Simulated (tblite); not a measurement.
# Run report: La$_{2}$O$_{3}$, single-point calculation

- system: La$_{2}$O$_{3}$ (P6/mmm, 5 atoms in the cell)
- method: GFN2-xTB tight binding on a periodic cluster of cells at the zone centre (tblite 0.8.0)

The structure derives from an entry of the Crystallography Open Database. The run did not end well. The geometry comes from this level: r2SCAN.

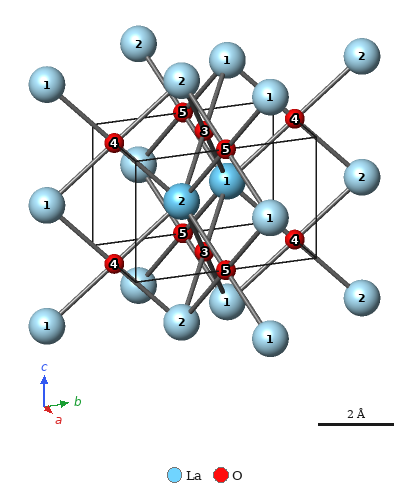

*The input geometry (ball-and-stick view of the cell of the calculation, seen slightly off an axis; neighbours outside the cell are drawn fainter; atoms are numbered from 1 in the order of the input). An atom can appear more than once, as a periodic image.*

Near neighbours in the periodic cell (some may lie outside the picture): La has 6 O at 2.46 Å; O has 4 La at 2.46 Å.

Outcome

| quantity | value |
| --- | --- |
| outcome | not converged |
| space group (tolerance 0.01 Å) | P6/mmm (191) |
| hardware | 1 thread of Arm Neoverse V2, 24 GiB of memory available, shared host |
| wall time | 8.9 s |
| peak memory | 0.11 GiB |

What went wrong

The run did not converge. Its last values aren't those of a finished run.

Input file
```python
import json
from ase import Atoms
from ase.build import make_supercell
from ase.units import Bohr, GPa, Hartree
from tblite.interface import Calculator

atoms = Atoms(['La', 'La', 'O', 'O', 'O'],
              cell=[[6.35459133, 0.0, 0.0], [-3.17729567, 5.50323753, 0.0], [0.0, 0.0, 3.27870908]],
              scaled_positions=[[0.333333333, 0.666666667, 0.500075793], [0.666666667, 0.333333333, 0.499924207], [0.500000017, 0.500000017, 0.0], [0.499999983, 0.0, 0.0], [0.0, 0.499999983, 0.0]],
              pbc=True)
cluster = make_supercell(atoms, [[2, 0, 0], [0, 2, 0], [0, 0, 3]])
calc = Calculator('GFN2-xTB', cluster.numbers, cluster.positions / Bohr, lattice=cluster.cell[:] / Bohr, periodic=cluster.pbc)
calc.set('temperature', 0.02 / Hartree)
calc.set('max-iter', 150)
res = calc.singlepoint()
levels = res.get('orbital-energies') * Hartree
nv = round(res.get('orbital-occupations').sum() / 2)
cells = len(cluster) // len(atoms)
out = {'energy_per_cell': res.get('energy') * Hartree / cells, 'homo': levels[nv - 1], 'lumo': levels[nv],
       'stress': (-res.get('virial') * Hartree / cluster.get_volume() / GPa).tolist(), 'charges': res.get('charges')[:len(atoms)].tolist(), 'electrons': 2 * nv / cells}
json.dump(out, open('results.json', 'w'))
for key, value in out.items():
    print(key, value)
```

Command:
```bash
python run.py
```

Log
```
------------------------------------------------------------
  cycle        total energy    energy error   density error
------------------------------------------------------------
      1     -167.8742387068  -1.6808543E+02   4.4134370E-01
      2     -176.4913733225  -8.6171346E+00   3.6156189E-01
      3     -176.5213054319  -2.9932109E-02   3.7379022E-01
      4     -176.3863378869   1.3496754E-01   3.9130962E-01
      5     -173.4431067448   2.9432311E+00   3.6159052E-01
      6     -168.7290274365   4.7140793E+00   7.9594962E+00
      7     -176.4264997324  -7.6974723E+00   2.7479876E-01
      8     -176.4995568727  -7.3057140E-02   3.5779442E-01
      9     -176.5012904425  -1.7335698E-03   3.6083667E-01
     10     -176.4933784949   7.9119476E-03   3.5791442E-01
     11     -176.4830735763   1.0304919E-02   4.0714828E-01
     12     -176.4981969930  -1.5123417E-02   4.2990387E-01
     13     -176.4923348316   5.8621613E-03   4.2433463E-01
     14     -176.4859390909   6.3957408E-03   4.1310216E-01
     15     -176.4674684882   1.8470603E-02   3.4030843E-01
     16     -176.4249658642   4.2502624E-02   2.5248208E-01
     17     -176.3741239305   5.0841934E-02   2.1167629E-01
     18     -176.3707502421   3.3736884E-03   2.1090998E-01
     19     -176.3964274455  -2.5677203E-02   2.2164581E-01
     20     -176.4170172046  -2.0589759E-02   2.3712068E-01
     21     -176.4135158116   3.5013931E-03   2.3421261E-01
     22     -176.4199390124  -6.4232008E-03   2.3971321E-01
     23     -176.4141542569   5.7847555E-03   2.3425844E-01
     24     -176.4087646886   5.3895683E-03   2.2994092E-01
     25     -176.3922850811   1.6479607E-02   2.1904184E-01
     26     -176.3940965118  -1.8114307E-03   2.2006093E-01
     27     -176.3848417781   9.2547337E-03   2.1542594E-01
     28     -176.3065889153   7.8252863E-02   2.3288889E-01
     29     -176.2547126302   5.1876285E-02   2.8765561E-01
     30     -176.2417147925   1.2997838E-02   3.0447617E-01
     31     -176.2457933739  -4.0785815E-03   2.9910080E-01
     32     -176.1737008980   7.2092476E-02   3.8824347E-01
     33     -175.9809294653   1.9277143E-01   5.9048839E-01
     34     -175.4511505197   5.2977895E-01   1.0289038E+00
     35     -174.5794562855   8.7169423E-01   1.6509508E+00
     36     -170.1261478958   4.4533084E+00   2.6696960E+00
     37     -169.3359777003   7.9017020E-01   2.3958978E+00
     38     -167.6840911081   1.6518866E+00   2.6523061E+00
     39     -156.0989835370   1.1585108E+01   4.6101899E+00
     40     -115.9784114140   4.0120572E+01   1.0154979E+01
     41     -83.09187626708   3.2886535E+01   9.7764406E+00
     42     -68.63131857086   1.4460558E+01   1.6760964E+01
     43     -7.014107351012   6.1617211E+01   3.8646030E+01
     44      138.1811571200   1.4519526E+02   1.4097306E+02
     45      232.2405889862   9.4059432E+01   6.7902693E+02
     46      252.2890034009   2.0048414E+01   3.3431368E+03
     47      291.4494512626   3.9160448E+01   1.5564044E+04
     48      450.0667389096   1.5861729E+02   6.8737941E+04
     49      516.4844474915   6.6417709E+01   2.8938262E+05
     50      532.7839270232   1.6299480E+01   1.1655825E+06
     51      534.4195883720   1.6356613E+00   4.5024135E+06
     52      534.7011499374   2.8156157E-01   1.6714420E+07
     53      534.7567924756   5.5642538E-02   5.9737417E+07
     54      534.7712752020   1.4482726E-02   2.0586305E+08
     55      534.7760622004   4.7869984E-03   6.8498825E+08
     56      534.7780561156   1.9939152E-03   2.2034408E+09
     57      534.7791048141   1.0486986E-03   6.8600888E+09
     58      534.7797732913   6.6847721E-04   2.0693203E+10
     59      534.7802578646   4.8457326E-04   6.0537317E+10
     60      534.7806380480   3.8018342E-04   1.7191595E+11
     61      534.7809520787   3.1403066E-04   4.7433168E+11
     62      534.7812215230   2.6944430E-04   1.2725485E+12
     63      534.7814601691   2.3864616E-04   3.3222015E+12
     64      534.7816776841   2.1751495E-04   8.4460171E+12
     65      534.7818813575   2.0367339E-04   2.0924277E+13
     66      534.7820770700   1.9571250E-04   5.0548027E+13
     67      534.7822699001   1.9283013E-04   1.1914660E+14
     68      534.7824645750   1.9467492E-04   2.7418138E+14
     69      534.7826658290   2.0125404E-04   6.1633384E+14
     70      534.7828787548   2.1292578E-04   1.3540886E+15
     71      534.7831091762   2.3042137E-04   2.9090524E+15
     72      534.7833640935   2.5491734E-04   6.1141982E+15
     73      534.7836522610   2.8816741E-04   1.2577990E+16
     74      534.7839849633   3.3270231E-04   2.5337138E+16
     75      534.7843770978   3.9213454E-04   4.9998841E+16
     76      534.7848487206   4.7162284E-04   9.6692028E+16
     77      534.7854273048   5.7858418E-04   1.8332117E+17
     78      534.7861510381   7.2373323E-04   3.4086211E+17
     79      534.7870737827   9.2274465E-04   6.2177175E+17
     80      534.7882725526   1.1987699E-03   1.1130094E+18
     81      534.7898589717   1.5864191E-03   1.9556743E+18
     82      534.7919970659   2.1380943E-03   3.3737958E+18
     83      534.7949312619   2.9341960E-03   5.7152370E+18
     84      534.7990311411   4.0998792E-03   9.5076843E+18
     85      534.8048642088   5.8330677E-03   1.5531679E+19
     86      534.8133165234   8.4523146E-03   2.4909325E+19
     87      534.8257974475   1.2480924E-02   3.9198993E+19
     88      534.8445973251   1.8799878E-02   6.0467443E+19
     89      534.8735358285   2.8938503E-02   9.1269154E+19
     90      534.9191958038   4.5659975E-02   1.3437215E+20
     91      534.9934307506   7.4234947E-02   1.9187329E+20
     92      535.1189422517   1.2551150E-01   2.6292197E+20
     93      535.3433513554   2.2440910E-01   3.3837249E+20
     94      535.7814803600   4.3812900E-01   3.8898613E+20
     95      536.7541063974   9.7262604E-01   3.4545631E+20
     96      541.3242723312   4.5701659E+00   3.2728974E+19
     97      340.5144736526  -2.0080980E+02   9.4206641E+20
     98      490.1236518389   1.4960918E+02   3.3948850E+21
     99      504.0232192753   1.3899567E+01   8.9682322E+21
    100      504.9842723379   9.6105306E-01   2.0866200E+22
    101      505.4155363458   4.3126401E-01   4.5179326E+22
    102      505.6553724848   2.3983614E-01   9.3221665E+22
    103      505.8041563850   1.4878390E-01   1.8557624E+23
    104      505.9040212349   9.9864850E-02   3.5897029E+23
    105      505.9746315204   7.0610286E-02   6.7775305E+23
    106      506.0265917540   5.1960234E-02   1.2527263E+24
    107      506.0660854816   3.9493728E-02   2.2715134E+24
    108      506.0969342324   3.0848751E-02   4.0467167E+24
    109      506.1216098205   2.4675588E-02   7.0910174E+24
    110      506.1417709137   2.0161093E-02   1.2232360E+25
    111      506.1585650632   1.6794149E-02   2.0787712E+25
    112      506.1728071943   1.4242131E-02   3.4820890E+25
    113      506.1850894563   1.2282262E-02   5.7518781E+25
    114      506.1958511524   1.0761696E-02   9.3731255E+25
    115      506.2054245800   9.5734276E-03   1.5073291E+26
    116      506.2140658918   8.6413118E-03   2.3927945E+26
    117      506.2219763243   7.9104326E-03   3.7504721E+26
    118      506.2293171451   7.3408207E-03   5.8055943E+26
    119      506.2362204215   6.9032764E-03   8.8771627E+26
    120      506.2427969205   6.5764991E-03   1.3410534E+27
    121      506.2491420946   6.3451741E-03   2.0018528E+27
    122      506.2553407409   6.1986463E-03   2.9532157E+27
    123      506.2614707685   6.1300277E-03   4.3061726E+27
    124      506.2676063994   6.1356308E-03   6.2068460E+27
    125      506.2738210414   6.2146421E-03   8.8445908E+27
    126      506.2801900552   6.3690137E-03   1.2460903E+28
    127      506.2867935735   6.6035183E-03   1.7358712E+28
    128      506.2937195859   6.9260124E-03   2.3911456E+28
    129      506.3010674778   7.3478919E-03   3.2571037E+28
    130      506.3089523011   7.8848233E-03   4.3873462E+28
    131      506.3175100595   8.5577583E-03   5.8440571E+28
    132      506.3269044657   9.3944063E-03   7.6975864E+28
    133      506.3373357467   1.0431281E-02   1.0025197E+29
    134      506.3490523182   1.1716571E-02   1.2908686E+29
    135      506.3623665188   1.3314201E-02   1.6430541E+29
    136      506.3776761443   1.5309626E-02   2.0668245E+29
    137      506.3954943514   1.7818207E-02   2.5686285E+29
    138      506.4164918374   2.0997486E-02   3.1525376E+29
    139      506.4415573167   2.5065479E-02   3.8188344E+29
    140      506.4718856839   3.0328367E-02   4.5622059E+29
    141      506.5091086698   3.7222986E-02   5.3694765E+29
    142      506.5554912673   4.6382597E-02   6.2168199E+29
    143      506.6142289936   5.8737726E-02   7.0664211E+29
    144      506.6898893660   7.5660372E-02   7.8626822E+29
    145      506.7889960917   9.9106726E-02   8.5285018E+29
    146      506.9203174575   1.3132137E-01   8.9638864E+29
    147      507.0905195530   1.7020210E-01   9.0589064E+29
    148      507.1961332909   1.0561374E-01   8.9146129E+29
    149      520.6830213013   1.3486888E+01   8.2457419E+29
    150      534.5535075388   1.3870486E+01   6.7617535E+29
------------------------------------------------------------

 total:                                   8.366 sec
tblite.exceptions.TBLiteRuntimeError: SCF not converged in 150 cycles
```
